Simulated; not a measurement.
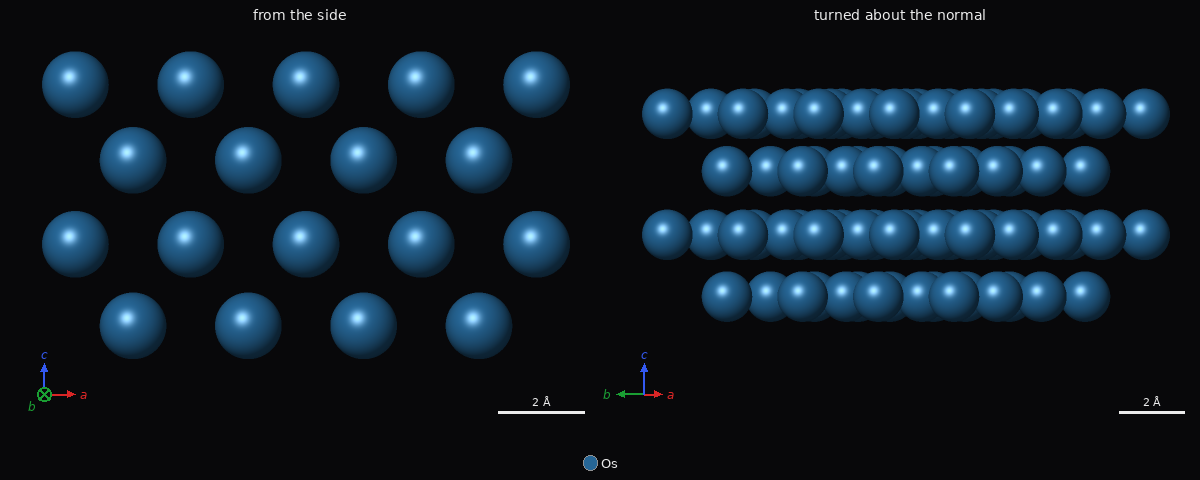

A spheres-only picture of a periodic slab, seen from the side and turned about the normal. The surface normal points up in side views; the vacuum is left out. 4×4 cells are drawn in the plane, with atoms at the edges repeated.

The cell holds 4 Os. The slab was cut from bulk Os (Fm-3m).

**Estimate the thickness.**

About 6 Å from the lowest to the highest atom.

**Count the planes and say what each contains, starting at the top.**

Four planes: Os / Os / Os / Os.

**Give the Miller indices of the face.**

(1 0 0).

Method: DFT PBEsol, scalar-relativistic, plane waves, PAW; plane waves up to 420 eV, an 11×11×1 grid in reciprocal space, Gaussian smearing of 0.1 eV, no spin polarisation.

**How large is the work function at the top and at the bottom?**

5.35 eV on both faces.

The initial geometry was a structure based on an entry of the Crystallography Open Database, from which, or from its relaxed cell, a slab was cut. The atoms were relaxed in a fixed cell with DFT PBEsol, scalar-relativistic, plane waves, PAW, but for two held in place.

Some atoms or directions were held in place while the rest relaxed, and force components of up to 1.6 eV/Å remain.

Timing: a run of the PBEsol relaxation behind this (4 atoms in its input) needed 74 s on one thread (processor not recorded). The program was a development build.
